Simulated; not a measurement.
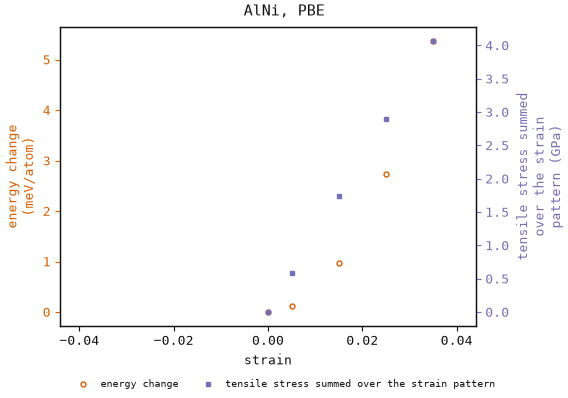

The figure shows the energy change and tensile stress summed over the strain pattern against strain for AlNi, space group Pm-3m (No. 221).

The given structure:
```
CELL_PARAMETERS angstrom
2.89308 0.00000 0.00000
0.00000 2.89308 0.00000
0.00000 0.00000 2.89308
ATOMIC_POSITIONS crystal
Al 0.00000 0.00000 0.00000
Ni 0.50000 0.50000 0.50000
```

Method: homogeneous strain of a crystal along one Voigt pattern with engineering shear, fractional coordinates fixed, by plane-wave density functional theory with PAW datasets, free energies less that of the undisturbed cell; scalar-relativistic. Level: PBE, no spin polarisation.

```csv
setting,value
wave cutoff,420 eV
k mesh,20×20×20
occupations,Gaussian
smearing width,0.15 eV
k shift,"(0, 0, 0) (mesh steps)"
start,relaxed
strain pattern,"(0, 0, 0, 0, 1, 0) (xx yy zz yz xz xy with engineering shear)"
```

The points at strain −0.03, −0.01, 0.02 and 0.04 follow from computed ones by symmetry.

The points at strain −0.040, −0.030, −0.020, −0.010, 0.010, 0.020, 0.030 and 0.040 are left out of the plot. What values does the calculation give there?

```
strain  energy change (meV/atom)  tensile stress summed over the strain pattern (GPa)
-0.040                      7.02                                               -4.652
-0.030                      3.94                                               -3.483
-0.020                      1.75                                               -2.319
-0.010                      0.44                                               -1.158
 0.010                      0.44                                                1.158
 0.020                      1.75                                                2.319
 0.030                      3.94                                                3.483
 0.040                      7.02                                                4.652
```

Caveats: no spin polarisation, a magnetic state may lie lower.

Cost: 9 of the runs behind this (PBE single point; inputs of 2 atoms) needed 2.1 to 8.7 s of wall time each (median 6.6 s), on one thread of AMD EPYC 9R45 (Zen 5). Launch command: `dft run input.yaml --threads 1 --pin off --max-ram 2560MiB --backend cpu --events-out ev --progress --plain --runs-dir out`. The hosts were shared with other jobs. The program was a development build.
